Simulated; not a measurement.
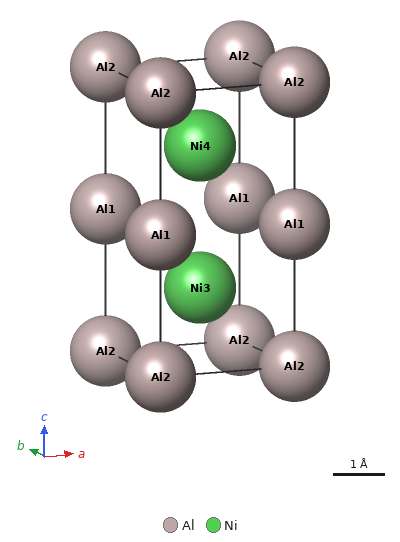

The structure as given in the input (spheres-only view of the cell of the calculation, seen slightly off an axis; atoms are numbered from 1 in the order of the input).

AlNi: single-point calculation

System: AlNi (Pm-3m, 4 atoms in the cell).
Method: DFT PBE, scalar-relativistic, plane waves, PAW, no spin polarisation.

The structure derives from an entry of the Crystallography Open Database. It belongs to a series of runs on one base structure; here: the relaxed cell repeated 2 times. Figures and captions count atoms from 1; the log counts them from 0 in places.

## Input
```yaml
crystal:
  lattice:
    - [2.8930835342, 0.0, 0.0]
    - [0.0, 2.8930835342, 0.0]
    - [0.0, 0.0, 5.7861670685]
  atoms:
    - { symbol: Al, position: [0.0, 0.0, 0.5] }
    - { symbol: Al, position: [0.0, 0.0, 0.0] }
    - { symbol: Ni, position: [0.5, 0.5, 0.25] }
    - { symbol: Ni, position: [0.5, 0.5, 0.75] }
basis:
  ecutwfc: 420
kpoints:
  mp_grid: { grid: [12, 12, 6] }
hamiltonian:
  xc: pbe
scf:
  occupations: { method: gaussian, width: 0.15 }
output:
  forces: true
  stress: true
  eigenvalues: true
```

Machine: 1 thread of Arm Neoverse V2, 24 GiB of memory available, shared host.

Launch command:
```bash
dft run input.yaml --threads 1 --pin off --max-ram 2560MiB --backend cpu --events-out ev --progress --plain --runs-dir out
```

## Output
```
Engine: dft, aarch64-unknown-linux-gnu
Pseudopotentials: kind: paw
Pseudopotential: Al, paw, valence charge 3, recommended cutoff 420 eV (normal), Al.paw
Pseudopotential: Ni, paw, valence charge 18, recommended cutoff 420 eV (normal), Ni.paw
Functional definition: PBE
  parameter kappa = 0.804
  parameter beta = 0.06672455060314922
  exchange = pbe_x(kappa = kappa, mu = beta*pi^2/3)
  correlation = pbe_c(beta = beta)
Crystal: 4 atoms, lattice volume = 48.430 Å³
Basis set: ecut = 420 eV, 943 PW (Γ), exchange–correlation on 40×40×80 points (8 copies of the dense FFT grid, shifted against one another)
Bands: 26, of which v1, the nominal top of the filled ones, is band 21 counted from 1 (20 counted from 0)
Symmetry: 32 space group operations
Space group: Pm-3m (ITA 221), of the structure as read, at distance tolerance 3.6e-5 Å
k-points: 112 of 864
Non-local potential: Al, projectors of the file, l = 0: 2, l = 1: 2, l = 2: 1
Non-local potential: Ni, projectors of the file, l = 0: 3, l = 1: 2, l = 2: 3, l = 3: 1
PAW form: soft (Blöchl's): semilocal exchange-correlation on the pseudo side does not see the compensation charge
PAW one-centre angular grid: Al, 110 points (default); XC on 64 Gauss nodes
PAW one-centre angular grid: Ni, 590 points (default); XC on 64 Gauss nodes
Initial density: superposition of atomic densities (neutral atoms: chi_scale 0, normalization atom), corrected by the library's trained network
Initial wavefunctions: pseudopotential atomic-orbital guess
Functional: x = pbe(κ = 0.804, μ = 0.2195149727645171), c = pbe(β = 0.06672455060314922)
SCF iter   1: F=—  HF=-12757.067225 eV  |F-HF|=—  |Δ(HF+E_count)|=         —  Δρ=1.60e-3  dr2=6.87e-4  ethr=1.77e-3  ⟨swp⟩=5.2  Hψ=12374  notcnv=0
preconditioner: auto → Kerker (q_TF=auto, 2.664 Å⁻¹)  [metal: Δε(μ)=0.058 eV  Ē_g=7.019 eV  σ=0.150 eV  W_gap=0.21  n_scr=16 (ndim 8)  ℏωp=27.2 eV  f_vac=0.000  D(μ)=1.80/eV (n_scr^D=16)]
SCF iter   2: F=—  HF=-12757.067049 eV  |F-HF|=—  |Δ(HF+E_count)|=   1.76e-4  Δρ=7.90e-4  dr2=1.91e-4  ethr=1.64e-6  ⟨swp⟩=2.1  Hψ=5358  notcnv=0
SCF iter   3: F=—  HF=-12757.067092 eV  |F-HF|=—  |Δ(HF+E_count)|=   4.32e-5  Δρ=1.40e-4  dr2=5.56e-6  ethr=4.54e-7  ⟨swp⟩=2.2  Hψ=4077  notcnv=0
SCF iter   4: F=—  HF=-12757.067203 eV  |F-HF|=—  |Δ(HF+E_count)|=   1.11e-4  Δρ=5.58e-5  dr2=1.70e-6  ethr=1.32e-8  ⟨swp⟩=2.1  Hψ=4661  notcnv=0
SCF iter   5: F=—  HF=-12757.067203 eV  |F-HF|=—  |Δ(HF+E_count)|=   3.76e-7  Δρ=4.42e-5  dr2=5.15e-7  ethr=4.06e-9  ⟨swp⟩=2.0  Hψ=3996  notcnv=0
SCF iter   6: F=-12757.067203 eV  HF=-12757.067203 eV  |F-HF|=8.61e-8  |Δ(HF+E_count)|=   9.69e-8  Δρ=1.84e-5  dr2=8.43e-8  ethr=2.38e-10  ⟨swp⟩=4.5  Hψ=11428  notcnv=0
SCF 1 converged in 6 iterations: F = -12757.067203 eV  dr2 = 8.43e-8
  greatest PAW one-centre occupation: 1.001 electrons in one spin orbital (limit 2), on the Ni atom at site 3 (counted from 0), in its partial waves of l = 1
SCF converged after 6 iterations
Free energy (F): -12757.067203 eV
Harris-Foulkes:  -12757.067203 eV  (|F-HF|=8.61e-8)
Internal energy: -12757.047054 eV  (E = F + TS)
E sigma→0 (E₀):  -12757.057129 eV
Entropy (-TS):   -0.020149 eV (-5.037 meV/atom)
Fermi energy:    13.800889 eV
--- Per-component energies (eV) ---
  E_band       = -679.963165
  E_kinetic    = 621.144074
  E_local      = -8928.492509  (includes V_loc(G=0)·N_el)
  E_nonlocal   = 1295.504044
  E_hartree    = 3841.414277
  E_xc         = -252.147552
  E_vxc        = -280.717282  (∫ρ·V_xc dr)
  E_paw        = -4200.773440  (= ΣΔE_a)
  E_vpaw       = -1070.202825  (= ΣTr[D̂ρ^β])
  E_aug_tail   = 0.000973  (compensation charges beyond the density's cutoff)
  E_ewald      = -5133.696920
  E_smearing   = -0.020149  (= −TS)
  E_closure    = -0.000000  (closes the sum)
  Σ components = -12757.067203   (vs F -12757.067203, Δ=0.00e0)
--- Forces (eV/Å), atoms counted from 1 ---
  atom   1  Al    -0.00000000     0.00000000     0.00000000
  atom   2  Al    -0.00000000     0.00000000     0.00000000
  atom   3  Ni     0.00000000     0.00000000     0.00000000
  atom   4  Ni     0.00000000     0.00000000     0.00000000
  max |Σ_I F_I| component: 4.24e-30 eV/Å
--- Stress (GPa, compression-positive) ---
        0.053069      -0.000000       0.000000
       -0.000000       0.053069       0.000000
        0.000000       0.000000       0.053053
  P = ⅓ Tr σ = 0.0531 GPa (0.531 kbar)
--- Band table (eV; the first three rows and the last of 112) ---
  k-point 0: bands = ["-89.5118", "-89.5105", "-49.9353", "-49.9136", "-49.9136", "-49.9136", "-49.9120", "-49.9120", "2.6995", "6.8763", "7.0332", "10.5956", "10.5956", "11.0662", "11.5666", "11.5666", "12.2648", "12.2648", "12.2648", "12.3526", "13.1431", "19.1971", "19.1971", "19.1971", "21.8164", "21.8164"]
  k-point 1: bands = ["-89.5117", "-89.5106", "-49.9338", "-49.9151", "-49.9135", "-49.9135", "-49.9121", "-49.9121", "2.8263", "5.7320", "8.2522", "10.5843", "10.6253", "11.0326", "11.6071", "11.6071", "12.2101", "12.2101", "12.2707", "12.3467", "13.2325", "17.9748", "19.3643", "19.3643", "21.8242", "21.9581"]
  k-point 2: bands = ["-89.5115", "-89.5108", "-49.9299", "-49.9190", "-49.9132", "-49.9132", "-49.9124", "-49.9124", "3.2041", "4.6761", "9.4261", "10.5036", "10.7076", "10.9425", "11.7215", "11.7215", "12.0677", "12.0677", "12.2866", "12.3305", "13.6187", "16.1305", "19.8452", "19.8452", "21.5574", "21.5574"]
  k-point 111: bands = ["-89.5086", "-89.5086", "-49.9323", "-49.9323", "-49.9323", "-49.9323", "-49.9208", "-49.9208", "9.0585", "9.0585", "10.0930", "10.0930", "10.0930", "10.0930", "11.4592", "11.4592", "12.8016", "12.8016", "13.4260", "13.4260", "13.4260", "13.4260", "15.3576", "15.3576", "16.4331", "16.4331"]
```

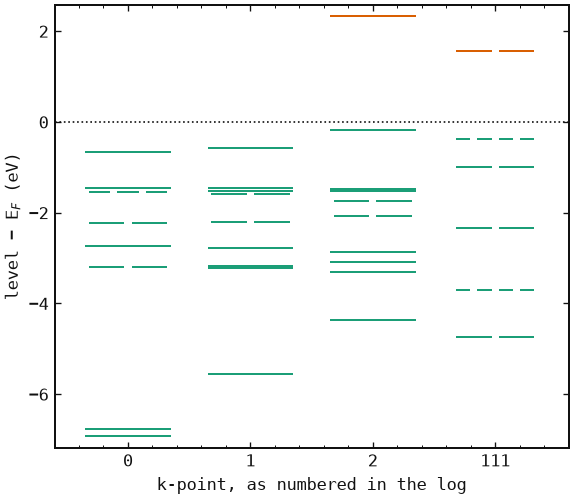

Kohn–Sham levels near the Fermi level (dotted) at the few k-points that the log prints; levels within 0.02 eV of each other stand side by side. The system is metallic on the full mesh.

## Results in brief

- outcome: converged
- space group (tolerance 0.01 Å): Pm-3m (221)
- electrons treated: 42
- free energy: −12757.0672 eV
- Fermi energy: 13.801 eV
- gap on the k-point mesh: none (metallic)
- pressure: 0.05 GPa
- largest force (length of the vector): under 0.001 eV/Å
- wall time: 4.7 s
- peak memory: 0.37 GiB

## Notes

The run has no spin polarisation, so a magnetic state may lie lower.
